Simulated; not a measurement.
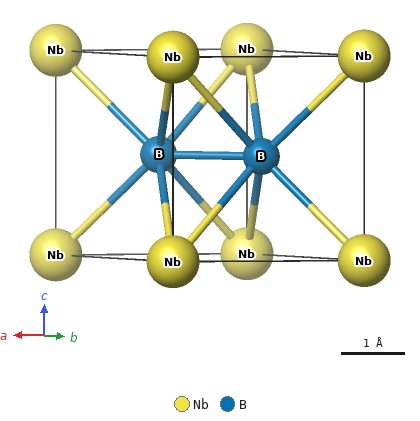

Figure 1. The structure as given in the input (ball-and-stick view of the cell of the calculation, seen at an oblique angle). An atom can appear more than once, as a periodic image. Near neighbours in the periodic cell (some may lie outside the picture): Nb has 12 B at 2.42 Å; B has 3 B at 1.78 Å and 6 Nb at 2.42 Å.

Field-gradient calculation, with input and output: NbB2

- system: NbB2 (P6/mmm, 3 atoms in the cell)
- method: DFT, PBEsol, all-electron PAW with datasets made for the crystal, scalar-relativistic, no spin polarisation

The structure derives from an entry of the Crystallography Open Database. It belongs to a series of runs on one base structure; here: equal xx and yy strain of -1 %, crystal datasets.

**Output**
```
hamiltonian.pseudopotentials.datasets: crystal makes datasets for this crystal and solves the spheres of its atoms anew in each pass: cutoff 360.0 eV, the density's 1440.0 eV; recipe a7328dad6f6e.33, for an error of 0.50 meV an atom under PBE, 1.5 meV for the cell; an energy difference from a run of another recipe may be off by several times the error for the cell, under r2SCAN by more, where some 0.1 meV an atom stays at smaller errors; B in spheres of 0.884 Å, 3 of its electrons in bands; Nb in spheres of 1.376 Å, 13 of its electrons in bands
Nb: output.efg is read without spin–orbit coupling, which moves field gradients at and beside such atoms by some per cent and up to a factor of two; PAW files take it under magnetization.noncollinear and magnetization.spin_orbit
Engine: dft, aarch64-unknown-linux-gnu
Pseudopotentials: kind: all_electron
Pseudopotential: Nb, paw, valence charge 13, recommended cutoff 360 eV (normal), crystal/all_electron/pbesol/scalar/gaussian/Nb, Koelling and Harmon's equation, gaussian nucleus
Pseudopotential: B, paw, valence charge 3, recommended cutoff 360 eV (normal), crystal/all_electron/pbesol/scalar/gaussian/B, Koelling and Harmon's equation, gaussian nucleus
Functional definition: PBEsol
  exchange = pbesol_x
  correlation = pbesol_c
Crystal: 3 atoms, lattice volume = 26.845 Å³
Basis set: ecut = 360 eV, 407 PW (Γ), exchange–correlation on 40×40×48 points (8 copies of the dense FFT grid, shifted against one another)
Bands: 14, of which v1, the nominal top of the filled ones, is band 10 counted from 1 (9 counted from 0)
Symmetry: 24 space group operations
Space group: P6/mmm (ITA 191), of the structure as read, at distance tolerance 3.0e-5 Å
k-points: 189 of 2925
Non-local potential: Nb, projectors of the file, l = 0: 2, l = 1: 2, l = 2: 2
Non-local potential: B, projectors of the file, l = 0: 1, l = 1: 1
PAW form: soft (Blöchl's): semilocal exchange-correlation on the pseudo side does not see the compensation charge
PAW one-centre angular grid: Nb, 590 points (default); XC on its mesh's 1889 points in the sphere
PAW one-centre angular grid: B, 110 points (default); XC on its mesh's 1935 points in the sphere
Initial density: superposition of atomic densities (neutral atoms: chi_scale 0, normalization atom)
Initial wavefunctions: pseudopotential atomic-orbital guess
Functional: x = pbesol(κ = 0.804, μ = 0.12345679012345678), c = pbesol(β = 0.046)
iter 1 solved again at ethr=6.10e-2 eV; its pass at ethr=1.00e-1 eV (dr2=1.16e1 eV) is discarded
SCF iter   1: F=—  HF=-105240.134314 eV  |F-HF|=—  |Δ(HF+E_count)|=         —  Δρ=1.54e-1  dr2=1.20e1  ethr=6.10e-2  ⟨swp⟩=2.0  Hψ=14110  notcnv=0
preconditioner: auto → none  [metal: Δε(μ)=0.009 eV  Ē_g=10.942 eV  σ=0.080 eV  W_gap=0.03  n_scr=8 (ndim 8)  ℏωp=23.8 eV  f_vac=0.000  D(μ)=1.04/eV (n_scr^D=8)  sad-step TF]
SCF iter   2: F=—  HF=-105237.769562 eV  |F-HF|=—  |Δ(HF+E_count)|=    2.36e0  Δρ=7.30e-2  dr2=2.67e0  ethr=6.10e-2  ⟨swp⟩=2.4  Hψ=5408  notcnv=0  defer=16
SCF iter   3: F=—  HF=-105237.262872 eV  |F-HF|=—  |Δ(HF+E_count)|=   5.07e-1  Δρ=3.96e-2  dr2=6.99e-1  ethr=1.41e-2  ⟨swp⟩=3.6  Hψ=7238  notcnv=0  defer=4
iter 4 solved again at ethr=4.07e-5 eV; its pass at ethr=3.68e-3 eV (dr2=7.73e-3 eV) is discarded
SCF iter   4: F=—  HF=-105237.166693 eV  |F-HF|=—  |Δ(HF+E_count)|=   9.62e-2  Δρ=5.53e-3  dr2=6.83e-3  ethr=4.07e-5  ⟨swp⟩=3.0  Hψ=12697  notcnv=0  defer=1
eigensolver tolerance schedule: the retry pair's looser diagonalisation over-reported the residual by 0.13 of it (diagonalisation noise at 0.13 of the residual, at the tolerance the schedule requests for it); recorded, not acted on — ethr = c·dr2/N_el stays at c = 1.0e-1
SCF iter   5: F=—  HF=-105237.172457 eV  |F-HF|=—  |Δ(HF+E_count)|=   5.76e-3  Δρ=3.30e-3  dr2=4.35e-3  ethr=3.60e-5  ⟨swp⟩=2.0  Hψ=4589  notcnv=0  defer=5
SCF iter   6: F=—  HF=-105237.173026 eV  |F-HF|=—  |Δ(HF+E_count)|=   5.69e-4  Δρ=4.64e-4  dr2=6.28e-5  ethr=2.29e-5  ⟨swp⟩=2.8  Hψ=4765  notcnv=0  defer=2
SCF iter   7: F=—  HF=-105237.172954 eV  |F-HF|=—  |Δ(HF+E_count)|=   7.22e-5  Δρ=8.09e-5  dr2=1.03e-6  ethr=3.31e-7  ⟨swp⟩=3.7  Hψ=7187  notcnv=0  defer=2
SCF iter   8: F=-105237.172953 eV  HF=-105237.172953 eV  |F-HF|=5.95e-9  |Δ(HF+E_count)|=   7.43e-7  Δρ=1.95e-5  dr2=4.53e-8  ethr=5.43e-9  ⟨swp⟩=3.0  Hψ=5347  notcnv=0
SCF 1 converged in 8 iterations: F = -105237.172956 eV  dr2 = 4.53e-8
  Residual-converged pass: ⟨swp⟩=4.0  Hψ=6877  notcnv=0  max |occ|·‖R‖ = 6.4e-6 eV (tolerance 6.5e-6 eV)  dr2=4.38e-8  dr2_onsite=4.48e-8  max |Δocc| = 1.6e-8
  greatest PAW one-centre occupation: 0.997 electrons in one spin orbital (limit 2), on the Nb atom at site 0 (counted from 0), in its partial waves of l = 0
```

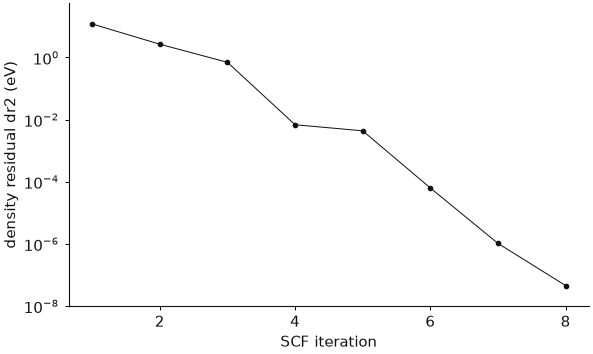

Figure 2. Convergence of the self-consistent field: density residual dr2 against the SCF iteration. The residual falls at every step.

```
SCF converged after 8 iterations
Free energy (F): -105237.172956 eV
Harris-Foulkes:  -105237.172956 eV  (|F-HF|=5.95e-9)
Internal energy: -105237.152294 eV  (E = F + TS)
E sigma→0 (E₀):  -105237.162625 eV
Entropy (-TS):   -0.020661 eV (-6.887 meV/atom)
Past the cutoff: the bands carry plane waves up to 1.75 times it, of which those up to 1.5 times it add -0.000188 eV an atom, each by itself; the spheres take 0.000129 eV an atom off the energy for waves past 1.75 times it
By the cutoff:   a pressure is off by up to 0.007 GPa (1.2 times the spheres' own share and the shells' term, over an atom's volume, and 0.004 GPa: a bound that held against runs at twice the plane waves)
Past the cutoffs: a stress includes 0.0018 GPa for waves and charges beyond them, in addition to the slope of what the spheres take
In the spheres:  the bands' charges fall short by 1.3e-6 e at most (sound up to 1e-3)
Fermi energy:    20.609656 eV
--- Per-component energies (eV) ---
  E_band       = 20.998194
  E_kinetic    = 308.496308
  E_local      = -383.240777  (includes V_loc(G=0)·N_el)
  E_nonlocal   = 34.011103
  E_hartree    = 241.805859
  E_xc         = -144.353531
  E_vxc        = -188.170716  (∫ρ·V_xc dr)
  E_paw        = -105804.573360  (= ΣΔE_a)
  E_vpaw       = -2311.963838  (= ΣTr[D̂ρ^β])
  E_ewald      = -1567.553291
  E_smearing   = -0.020661  (= −TS)
  E_closure    = 2078.255395  (closes the sum)
  Σ components = -105237.172956   (vs F -105237.172956, Δ=0.00e0)
  The terms above E_closure are by the made datasets' own strengths, without shells solved beside the bands.
--- Forces (eV/Å), atoms counted from 1 ---
  atom   1  Nb     0.00000000     0.00000000     0.00000000
  atom   2  B     -0.00000000     0.00000000     0.00000000
  atom   3  B      0.00000000    -0.00000000     0.00000000
  max |Σ_I F_I| component: 3.70e-17 eV/Å
--- Stress (GPa, compression-positive) ---
        5.209929       0.000000       0.000000
        0.000000       5.209929       0.000000
        0.000000       0.000000       5.210825
  P = ⅓ Tr σ = 5.2102 GPa (52.102 kbar)
--- PAW observables at the nuclei: V_zz in 10²¹ V/m², potentials from the cell's mean, atoms counted from 1 ---
  atom   1  Nb V_zz =    +4.696518   η = 0.0000   by run symmetry: allowed
            electrostatic potential = -6142.648962 V   contact ρ = 540079.374790 e/Å³
  atom   2  B  V_zz =    +0.069628   η = 0.0000   by run symmetry: allowed
            electrostatic potential = -334.510795 V   contact ρ = 481.278419 e/Å³
  atom   3  B  V_zz =    +0.069628   η = 0.0000   by run symmetry: allowed
            electrostatic potential = -334.510795 V   contact ρ = 481.278419 e/Å³
--- Band table (eV; the first three rows and the last of 189) ---
  k-point 0: bands = ["-35.0008", "-11.2248", "-10.7589", "-10.7589", "6.1442", "16.1053", "16.1053", "16.1584", "17.4777", "21.9107", "21.9107", "23.8982", "23.8982", "24.8883"]
  k-point 1: bands = ["-34.9992", "-11.2500", "-10.7569", "-10.7569", "6.2460", "15.7695", "16.1742", "16.1742", "17.8221", "21.4931", "21.4931", "23.6724", "23.6724", "24.9731"]
  k-point 2: bands = ["-34.9948", "-11.3193", "-10.7514", "-10.7514", "6.5407", "15.0068", "16.3798", "16.3798", "18.4792", "20.7102", "20.7102", "23.0655", "23.0655", "24.9438"]
  k-point 188: bands = ["-34.8630", "-11.4203", "-11.2687", "-11.2687", "10.2686", "10.2686", "14.3273", "16.1827", "16.1827", "22.9375", "25.3159", "25.3159", "25.9611", "25.9611"]
  guard bands above this table: 0 of the run's 14 bands, where the rule asks 2: the bands that hold charge and the lowest empty level above them stay in the table. A level can be missing at the table's top as with no guard band: raise scf.n_extra_bands
```

This output came from the following input.

**The input**
```yaml
crystal:
  lattice:
    - [3.0789004262, 0.0, 0.0]
    - [-1.5394502132, 2.6664059848, 0.0]
    - [0.0, 0.0, 3.27]
  atoms:
    - { symbol: Nb, position: [0.0, 0.0, 0.0] }
    - { symbol: B, position: [0.3333333333, 0.6666666667, 0.5] }
    - { symbol: B, position: [0.6666666667, 0.3333333333, 0.5] }
kpoints:
  mp_grid: { grid: [15, 15, 13] }
scf:
  occupations: { method: fermi_dirac, width: 0.08 }
hamiltonian:
  xc: pbesol
  pseudopotentials: { kind: all_electron, datasets: crystal }
output:
  forces: true
  stress: true
  eigenvalues: true
  efg: { contact_densities: true }
```

Launch command:
```bash
dft run input.yaml --threads 1 --pin off --max-ram 4096MiB --backend cpu --events-out ev --progress --plain --runs-dir out
```

**Results in brief**

```csv
quantity,value
outcome,converged
space group (tolerance 0.01 Å),P6/mmm (191)
electrons in bands (core shells apart),19
free energy,−105237.1730 eV
Fermi energy,20.610 eV
pressure,5.21 GPa
field gradient V_zz (10²¹ V/m²),"Nb 4.70, B 0.0696, B 0.0696"
largest force (length of the vector),under 0.001 eV/Å
hardware,"1 thread of Arm Neoverse V1, 112 GiB of memory available, shared host"
wall time,23 s
peak memory,0.57 GiB
```

**Notes**

Warnings of the run: the field gradients leave out spin–orbit coupling. The cell is under a pressure of 5.2 GPa at this level, so it is not at its equilibrium volume.
